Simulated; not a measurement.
**Run report: Zr5N4, single-point calculation**

The run: single-point calculation of Zr5N4 (slab, 9 atoms in the cell). Method and program: DFT PBE, scalar-relativistic, plane waves, PAW, no spin polarisation.

The structure derives from an entry of the Crystallography Open Database. It belongs to a series of runs on one base structure; here: (1 1 1) slab cut from the bulk. Figures and captions count atoms from 1; the log counts them from 0 in places.

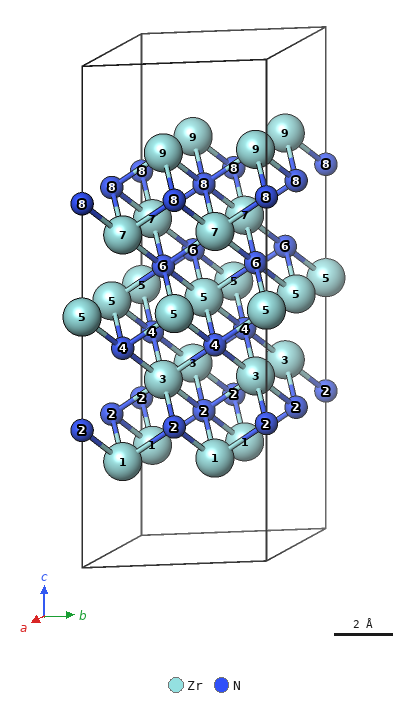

Figure 1. The input geometry (ball-and-stick view of the 2 × 2 repeat of the cell, with the vacuum cut short, seen slightly off an axis; atoms are numbered from 1 in the order of the input). An atom can appear more than once, as a periodic image. Near neighbours in the periodic cell (some may lie outside the picture): Zr has 3 N at 2.30 Å; N has 6 Zr at 2.30 Å; Zr has 6 N at 2.30 Å.

The input:
```yaml
crystal:
  lattice:
    - [3.2489094157, 0.0, 0.0]
    - [-1.6244547079, 2.8136380886, 0.0]
    - [0.0, 0.0, 25.6108937188]
  atoms:
    - { symbol: Zr, position: [0.6666666667, 0.3333333333, 0.2928441343] }
    - { symbol: "N", position: [0.0, 0.0, 0.3446331007] }
    - { symbol: Zr, position: [0.3333333333, 0.6666666667, 0.3964220672] }
    - { symbol: "N", position: [0.6666666667, 0.3333333333, 0.4482110336] }
    - { symbol: Zr, position: [0.0, 0.0, 0.5] }
    - { symbol: "N", position: [0.3333333333, 0.6666666667, 0.5517889664] }
    - { symbol: Zr, position: [0.6666666667, 0.3333333333, 0.6035779328] }
    - { symbol: "N", position: [0.0, 0.0, 0.6553668993] }
    - { symbol: Zr, position: [0.3333333333, 0.6666666667, 0.7071558657] }
basis:
  ecutwfc: 420
kpoints:
  mp_grid: { grid: [12, 12, 1] }
hamiltonian:
  xc: pbe
scf:
  occupations: { method: gaussian, width: 0.1 }
output:
  forces: true
  stress: true
  eigenvalues: true
  write_density: true
  write_potential: true
  elf: true
  volumetric_format: npy
efield:
  axis: 3
  dipole_correction: true
  ramp_width: 0.04
```

Command:
```bash
dft run input.yaml --threads 1 --pin off --max-ram 2560MiB --backend cpu --events-out ev --progress --plain --runs-dir out
```

The program's output:
```
Engine: dft, x86_64-unknown-linux-gnu
Pseudopotentials: kind: paw
Pseudopotential: Zr, paw, valence charge 12, recommended cutoff 420 eV (normal), Zr.paw
Pseudopotential: N, paw, valence charge 5, recommended cutoff 420 eV (normal), N.paw
Functional definition: PBE
  parameter kappa = 0.804
  parameter beta = 0.06672455060314922
  exchange = pbe_x(kappa = kappa, mu = beta*pi^2/3)
  correlation = pbe_c(beta = beta)
Crystal: 9 atoms, lattice volume = 234.116 Å³
Basis set: ecut = 420 eV, 4657 PW (Γ), exchange–correlation on 48×48×360 points (8 copies of the dense FFT grid, shifted against one another)
Bands: 49, of which v1, the nominal top of the filled ones, is band 40 counted from 1 (39 counted from 0)
Symmetry: 6 space group operations
k-points: 19 of 144 (time reversal used)
Non-local potential: Zr, projectors of the file, l = 0: 3, l = 1: 2, l = 2: 2, l = 3: 2
Non-local potential: N, projectors of the file, l = 0: 2, l = 1: 2, l = 2: 1
PAW form: soft (Blöchl's): semilocal exchange-correlation on the pseudo side does not see the compensation charge
PAW one-centre angular grid: Zr, 590 points (default); XC on 64 Gauss nodes
PAW one-centre angular grid: N, 110 points (default); XC on 64 Gauss nodes
Initial density: superposition of atomic densities (neutral atoms: chi_scale 0, normalization atom), corrected by the library's trained network
Initial wavefunctions: pseudopotential atomic-orbital guess
Functional: x = pbe(κ = 0.804, μ = 0.2195149727645171), c = pbe(β = 0.06672455060314922)
SCF iter   1: F=—  HF=-22467.090823 eV  |F-HF|=—  |Δ(HF+E_count)|=         —  Δρ=9.30e-3  dr2=5.99e0  ethr=1.77e-3  p=0.000 e·Å  D=1.59e-13 V/Å  ΔV_dip=-0.00 eV  dr2_dipole=7.27e-7  V_vac-E_F(+/−)=5.09/5.09 eV  ⟨swp⟩=7.6  Hψ=4371  notcnv=0
efield: sawtooth ramp at fractional position 0.9800 (placed from the atoms, in the widest stretch of the axis that holds none; the zero of the levels goes with the place), width 0.0400; the density the first Hamiltonian is built on has a dipole p = 0.000 e·Å; the dipole correction subtracts the counter field D = 1.59e-13 V/Å, which shifts the + side's vacuum level by -0.00 eV against the − side's; the planar-averaged density in the ramp window peaks in size at 6.9e-5 e/Å³
preconditioner: auto → LDOS  [metal: Δε(μ)=0.041 eV  Ē_g=8.029 eV  σ=0.100 eV  W_gap=0.23  n_scr=36 (ndim 8)  ℏωp=15.3 eV  f_vac=0.425  D(μ)=6.69/eV (n_scr^D=36)  β→1.0]
SCF iter   2: F=—  HF=-22466.941818 eV  |F-HF|=—  |Δ(HF+E_count)|=   1.49e-1  Δρ=3.26e-3  dr2=2.00e-1  ethr=1.77e-3  p=0.000 e·Å  D=1.25e-5 V/Å  ΔV_dip=-0.00 eV  dr2_dipole=1.40e-6  V_vac-E_F(+/−)=4.52/4.52 eV  ⟨swp⟩=2.7  Hψ=1256  notcnv=0  defer=36
SCF iter   3: F=—  HF=-22466.939908 eV  |F-HF|=—  |Δ(HF+E_count)|=   1.91e-3  Δρ=7.93e-4  dr2=9.49e-3  ethr=2.50e-4  p=0.000 e·Å  D=2.19e-6 V/Å  ΔV_dip=-0.00 eV  dr2_dipole=1.63e-7  V_vac-E_F(+/−)=4.48/4.48 eV  ⟨swp⟩=2.0  Hψ=1045  notcnv=0  defer=44
SCF iter   4: F=—  HF=-22466.940696 eV  |F-HF|=—  |Δ(HF+E_count)|=   7.88e-4  Δρ=3.34e-4  dr2=3.56e-4  ethr=1.19e-5  p=0.000 e·Å  D=8.78e-7 V/Å  ΔV_dip=-0.00 eV  dr2_dipole=3.23e-10  V_vac-E_F(+/−)=4.42/4.42 eV  ⟨swp⟩=2.2  Hψ=1239  notcnv=0  defer=44
SCF iter   5: F=—  HF=-22466.940743 eV  |F-HF|=—  |Δ(HF+E_count)|=   4.68e-5  Δρ=1.47e-4  dr2=8.22e-5  ethr=4.44e-7  p=0.000 e·Å  D=1.27e-7 V/Å  ΔV_dip=-0.00 eV  dr2_dipole=3.33e-9  V_vac-E_F(+/−)=4.40/4.40 eV  ⟨swp⟩=2.5  Hψ=1573  notcnv=0  defer=44
SCF iter   6: F=—  HF=-22466.940559 eV  |F-HF|=—  |Δ(HF+E_count)|=   1.83e-4  Δρ=4.31e-5  dr2=1.15e-5  ethr=1.03e-7  p=0.000 e·Å  D=4.45e-8 V/Å  ΔV_dip=-0.00 eV  dr2_dipole=8.79e-10  V_vac-E_F(+/−)=4.39/4.39 eV  ⟨swp⟩=2.4  Hψ=1499  notcnv=0  defer=43
SCF iter   7: F=—  HF=-22466.940561 eV  |F-HF|=—  |Δ(HF+E_count)|=   1.72e-6  Δρ=1.87e-5  dr2=1.65e-6  ethr=1.44e-8  p=-0.000 e·Å  D=-4.17e-8 V/Å  ΔV_dip=0.00 eV  dr2_dipole=6.93e-12  V_vac-E_F(+/−)=4.38/4.38 eV  ⟨swp⟩=2.3  Hψ=1470  notcnv=0  defer=43
SCF iter   8: F=—  HF=-22466.940561 eV  |F-HF|=—  |Δ(HF+E_count)|=   2.79e-7  Δρ=6.72e-6  dr2=2.11e-7  ethr=2.06e-9  p=-0.000 e·Å  D=-6.06e-8 V/Å  ΔV_dip=0.00 eV  dr2_dipole=7.04e-13  V_vac-E_F(+/−)=4.38/4.38 eV  ⟨swp⟩=2.3  Hψ=1562  notcnv=0  defer=43
SCF iter   9: F=-22466.940561 eV  HF=-22466.940561 eV  |F-HF|=1.20e-10  |Δ(HF+E_count)|=   3.88e-8  Δρ=2.15e-6  dr2=1.48e-8  ethr=1.25e-10  p=-0.000 e·Å  D=-1.89e-8 V/Å  ΔV_dip=0.00 eV  dr2_dipole=2.66e-11  V_vac-E_F(+/−)=4.38/4.38 eV  ⟨swp⟩=21.3  Hψ=8529  notcnv=0
SCF 1 converged in 9 iterations: F = -22466.940561 eV  dr2 = 1.48e-8
  greatest PAW one-centre occupation: 0.996 electrons in one spin orbital (limit 2), on the Zr atom at site 8 (counted from 0), in its partial waves of l = 0
WARN: The output density's exchange-correlation potential varies sharply where the density is thin. Do not read a vacuum level from v_tot or v_xc, or from such a field of the output density. On a cell that repeats whose density bears no net charge and no dipole along the vacuum's axis use v_es (v_loc + v_h of the components); under efield.dipole_correction with no amplitude use v_es + v_field, which holds any external_charges[].barrier, or the levels of the report's work_function block, which leave it out; under a non-zero efield.amplitude the vacuum is tilted and has no level; on a cell that repeats and bears such a dipole with no correction it is tilted too, and efield.dipole_correction with no amplitude gives each side of its ramp a level where efield: is served; in a cell that repeats whose density bears a net charge (total_charge, or a fill off its count) it is curved and has none; of a slab under crystal.periodic whose density bears no net charge use v_es, which has a level on each side, short of where the two are joined; of another it falls or rises all the way out and has none; of a slab beside external_charges read slab_vacuum_level instead, which it has where they leave it neutral. The grid or the basis barely resolves most such structure, and the values can differ between equally converged runs; as a rule a tighter scf.convergence.dr2_threshold does not remove it. Where the density itself ripples (under the LDA too) a higher basis.ecutwfc lessens it. The files hold the spikes' plane waves up to the density's cutoff. Files: v_tot_of_output_density and the like, and their columns of v_z.tsv (output.write_potential); v_xc_of_output_density and the like, and their columns of v_comp_z.tsv (output.write_potential_components). Measured: with its Gaussian average of σ = 0.25 Å subtracted twice, the exchange-correlation potential is over 0.1 eV at 924 of the grid points where the equally averaged density (valence and model cores) is under 1e-3 e/Å³, and 0.503 eV at the most among them, at an averaged density of 1.9e-7 e/Å³. See output.write_potential in the manual, Limitations
SCF converged after 9 iterations
Free energy (F): -22466.940561 eV
Harris-Foulkes:  -22466.940561 eV  (|F-HF|=1.20e-10)
Internal energy: -22466.889015 eV  (E = F + TS)
E sigma→0 (E₀):  -22466.914788 eV
Entropy (-TS):   -0.051547 eV (-5.727 meV/atom)
Fermi energy:    6.635755 eV
Dipole field:    D = -0.000006 V/Å  (p = -0.000008 e·Å, saw-weighted, corrected)
Work function:   Φ+ = 4.3822 eV   Φ− = 4.3820 eV
Levels:          The Fermi level and band energies are counted from a zero that moves with the ramp; work functions are not
--- Per-component energies (eV) ---
  E_band       = -1036.073038
  E_kinetic    = 2194.330878
  E_local      = -74395.327275  (includes V_loc(G=0)·N_el)
  E_nonlocal   = 573.490661
  E_hartree    = 36166.457682
  E_xc         = -1054.449266
  E_vxc        = -1268.157848  (∫ρ·V_xc dr)
  E_paw        = -15275.479319  (= ΣΔE_a)
  E_vpaw       = -473.324188  (= ΣTr[D̂ρ^β])
  E_aug_tail   = 0.000482  (compensation charges beyond the density's cutoff)
  E_efield     = 0.000000  (sawtooth field / dipole correction)
  E_vefield    = 0.000000  (∫n·V_field dr)
  E_ewald      = 29324.087143
  E_smearing   = -0.051547  (= −TS)
  E_closure    = 0.000000  (closes the sum)
  Σ components = -22466.940561   (vs F -22466.940561, Δ=0.00e0)
--- Forces (eV/Å), atoms counted from 1 ---
  atom   1  Zr    -0.00000000     0.00000000     0.63842804
  atom   2  N      0.00000000     0.00000000    -0.10702345
  atom   3  Zr    -0.00000000    -0.00000000    -0.70232170
  atom   4  N     -0.00000000     0.00000000    -0.03356827
  atom   5  Zr    -0.00000000     0.00000000    -0.00000007
  atom   6  N      0.00000000    -0.00000000     0.03356836
  atom   7  Zr     0.00000000     0.00000000     0.70232253
  atom   8  N     -0.00000000    -0.00000000     0.10702395
  atom   9  Zr     0.00000000     0.00000000    -0.63842718
  max |Σ_I F_I| component: 2.20e-6 eV/Å
--- Stress (GPa, compression-positive) ---
       -1.900276       0.000000       0.000000
        0.000000      -1.900276      -0.000000
        0.000000      -0.000000      -1.441860
  P = ⅓ Tr σ = -1.7475 GPa (-17.475 kbar)
--- Band table (eV; the first three rows and the last of 19) ---
  k-point 0: bands = ["-42.9477", "-42.8753", "-42.8429", "-42.6199", "-42.6197", "-21.6132", "-21.3271", "-21.0087", "-20.7032", "-20.6801", "-20.6801", "-20.6148", "-20.6148", "-20.5986", "-20.5986", "-20.5824", "-20.2672", "-20.2672", "-20.2672", "-20.2672", "-9.4032", "-8.8314", "-8.1645", "-7.6434", "-0.6661", "0.2182", "1.1781", "1.1781", "1.4581", "1.7770", "1.7770", "2.6180", "2.6180", "2.9242", "3.5154", "3.5154", "5.4646", "5.6970", "6.3874", "6.4861", "6.4861", "6.6453", "7.1745", "7.1745", "7.1849", "7.9421", "7.9421", "7.9711", "8.4993"]
  k-point 1: bands = ["-42.9403", "-42.8690", "-42.8380", "-42.6147", "-42.6145", "-21.5878", "-21.3146", "-21.0145", "-20.7520", "-20.7199", "-20.6979", "-20.6540", "-20.6274", "-20.6248", "-20.6054", "-20.5860", "-20.3158", "-20.3147", "-20.2774", "-20.2774", "-9.2963", "-8.7698", "-8.1683", "-7.7158", "-0.5162", "0.2639", "1.1811", "1.2334", "1.3218", "1.8086", "2.0049", "2.2041", "2.5987", "3.0816", "3.1106", "3.3902", "5.5193", "5.5754", "6.1256", "6.5457", "6.6173", "6.6598", "7.0283", "7.2959", "7.3798", "7.7603", "8.1193", "8.2184", "8.4259"]
  k-point 2: bands = ["-42.9197", "-42.8517", "-42.8248", "-42.6003", "-42.6002", "-21.5169", "-21.2880", "-21.0589", "-20.8988", "-20.8455", "-20.7437", "-20.7392", "-20.6618", "-20.6459", "-20.6266", "-20.5983", "-20.4434", "-20.4381", "-20.3052", "-20.3051", "-9.0136", "-8.6151", "-8.1871", "-7.9003", "-0.1354", "0.4204", "0.9523", "1.3578", "1.4337", "1.7491", "1.8692", "2.0201", "2.4617", "2.5398", "2.9622", "3.1503", "5.2190", "5.6340", "5.7790", "6.1515", "6.8845", "7.0286", "7.1407", "7.5824", "7.6837", "7.6947", "8.3299", "8.4162", "8.5956"]
  k-point 18: bands = ["-42.8128", "-42.7681", "-42.7681", "-42.5312", "-42.5312", "-21.3767", "-21.3767", "-21.3272", "-21.2229", "-21.1587", "-21.1587", "-20.9322", "-20.9322", "-20.8789", "-20.7755", "-20.7462", "-20.6745", "-20.6745", "-20.6387", "-20.6387", "-8.2623", "-8.2623", "-8.1385", "-8.1375", "0.5272", "0.6077", "0.6077", "1.2108", "1.2108", "1.7336", "1.7336", "1.7506", "1.8508", "1.8508", "1.9331", "1.9448", "6.3474", "6.3474", "6.5869", "6.6271", "7.4713", "7.4713", "7.7922", "8.3738", "8.3738", "8.7057", "9.0761", "9.0761", "9.6970"]
```

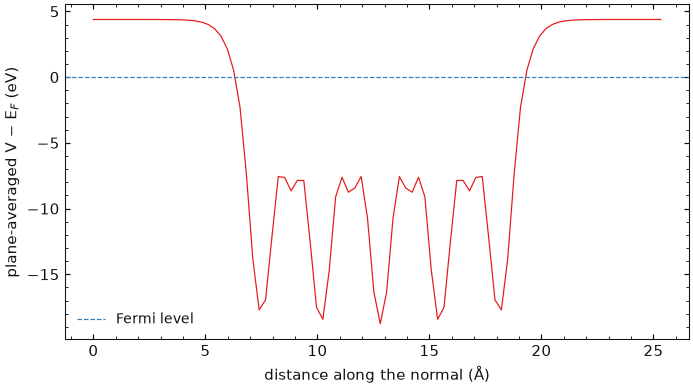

Figure 2. Plane average of the electrostatic potential energy of an electron across the cell, from the Fermi level. The vacuum level lies 4.38 eV above the Fermi level.

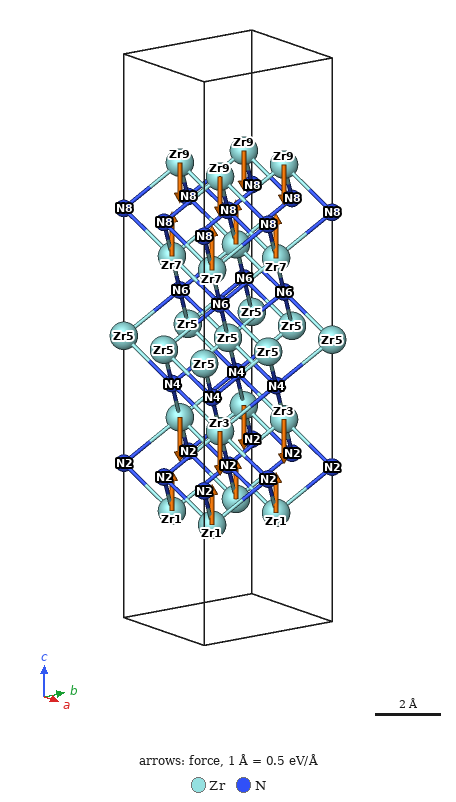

Figure 3. Forces on the atoms as orange arrows (ball-and-stick view of the 2 × 2 repeat of the cell, with the vacuum cut short, seen slightly off an axis; atoms are numbered from 1 in the order of the input); the smallest are left out. The largest act on Zr3, Zr7 (0.70 eV/Å); Zr1, Zr9 (0.64 eV/Å). The geometry is not a stationary point of this energy.

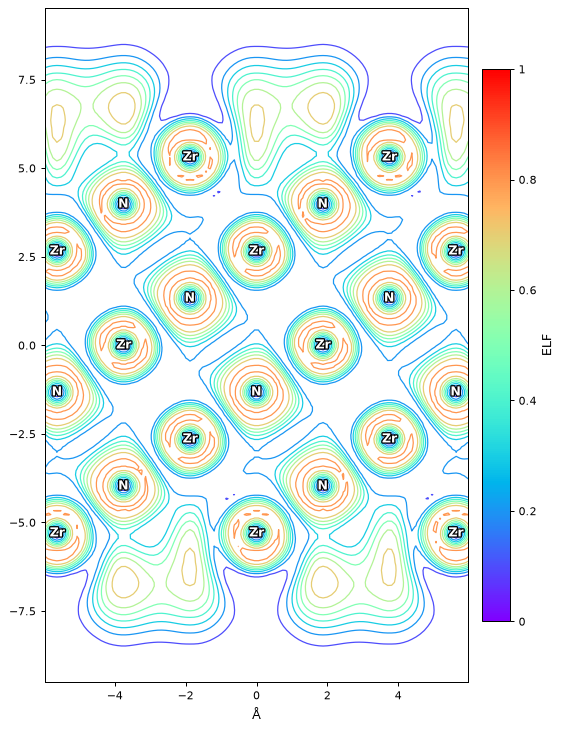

Figure 4. ELF on the (110) plane of the calculation cell, a cut from vacuum to vacuum. The section cuts through Zr and N sites. Zr–N (2.30 Å): the ELF peaks at about 0.80 in the valence shell of N, 0.7 Å from its nucleus, and drops to about 0.15 between the two atoms; a polar contact without a shared pair, in a metal. The strong features right at Zr lie inside the PAW spheres (semicore, d or f shells) and say nothing about bonding. The fields are those of the smooth PAW valence density.

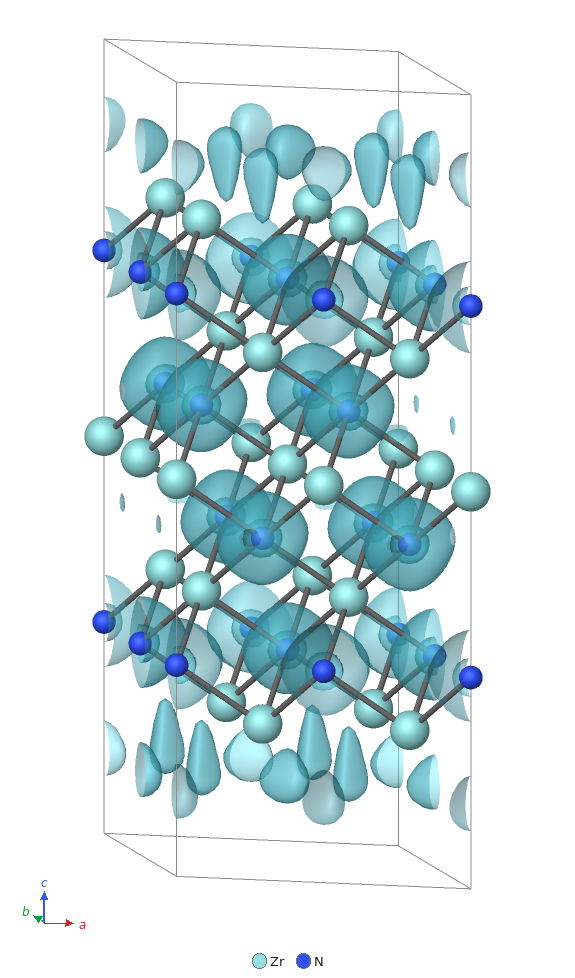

Figure 5. Isosurface of the ELF at 0.65 (cyan), seen slightly off an axis. Core shells and regions of very low density are left out. Sticks mark near contacts. Values along some short contacts: Zr–N (2.30 Å): the ELF peaks at about 0.80 in the valence shell of N, 0.7 Å from its nucleus, and drops to about 0.15 between the two atoms; no shared pair; the contact is polar.

Results in brief:

```json
{"quantity": "outcome", "value": "converged"}
{"quantity": "electrons treated", "value": "80"}
{"quantity": "free energy", "value": "−22466.9406 eV"}
{"quantity": "work function, top face", "value": "4.38 eV"}
{"quantity": "work function, bottom face", "value": "4.38 eV"}
{"quantity": "Fermi energy", "value": "6.636 eV"}
{"quantity": "gap on the k-point mesh", "value": "none (metallic)"}
{"quantity": "work function (upper face)", "value": "4.38 eV"}
{"quantity": "largest force (length of the vector)", "value": "0.702 eV/Å"}
{"quantity": "hardware", "value": "1 thread of Intel Xeon @ 2.50GHz (Skylake/Cascade Lake), 32 GiB of memory available, shared host"}
{"quantity": "wall time", "value": "44 s"}
{"quantity": "peak memory", "value": "0.56 GiB"}
```

Notes:

The program warns: the exchange-correlation potential is rough where the density is thin.
